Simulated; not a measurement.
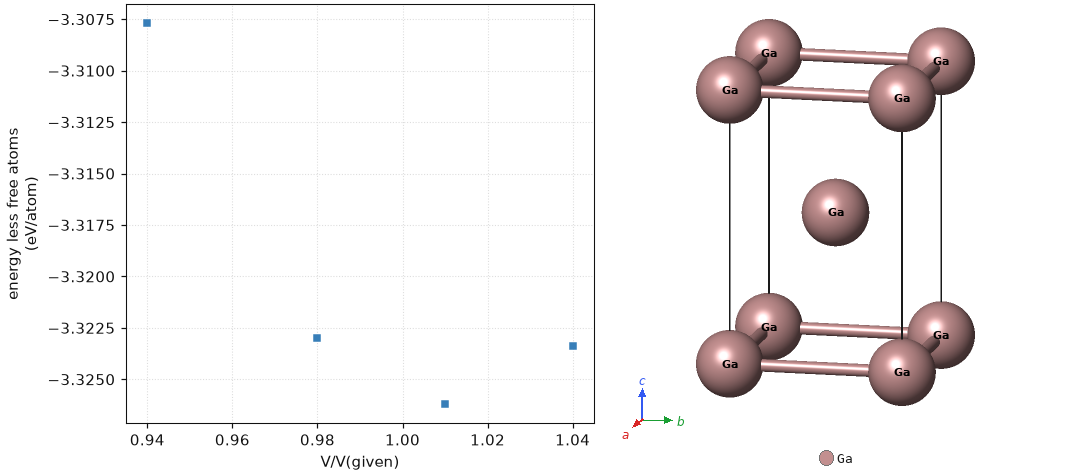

The plot gives the computed energy less free atoms against V/V(given) for Ga, space group I4/mmm (No. 139). The conventional cell is drawn beside the plot.

Starting cell:
```
Ga
1.0
    -1.40400    1.40400    2.22900
     1.40400   -1.40400    2.22900
     1.40400    1.40400   -2.22900
Ga
1
Direct
  0.00000 0.00000 0.00000
```

Computed with an electronic-structure code: periodic Kohn-Sham DFT of a crystal at fixed atoms, scaled to the stated factor times the given cell; pressure positive in compression, energy less spherical unpolarised free atoms. Level: PBEsol.

- method: all-electron LAPW
- relativity: scalar
- k mesh: 16×16×16
- occupations: Fermi–Dirac
- smearing width: 0.03 eV
- basis error target: 1 (meV/atom)
- nucleus: Gaussian

V(given) is 17.58 Å³/atom.

From this curve and the settings, what does the calculation give for the pressure at the same points?

The pressure falls from 5.110 GPa at V/V(given) 0.94 to −1.673 GPa at 1.04, and changes sign near 1.01.

| V/V(given) | pressure (GPa) |
| --- | --- |
| 0.94 | 5.110 |
| 0.98 | 1.990 |
| 1.01 | 0.018 |
| 1.04 | −1.673 |

Caveats: the atomic fractions, and in a volume scan the shape, are frozen while scaling, which makes layered, chain and framework solids too stiff.

Timing: 4 timed runs behind this took 18 to 19 s of wall time each, on one thread of Arm Neoverse V2. Launch command: `dft run input.yaml --threads 1 --pin off --max-ram 3072MiB --backend cpu --events-out ev --progress --plain --runs-dir out`. The hosts were shared, so the times are rough. The program was a development build.
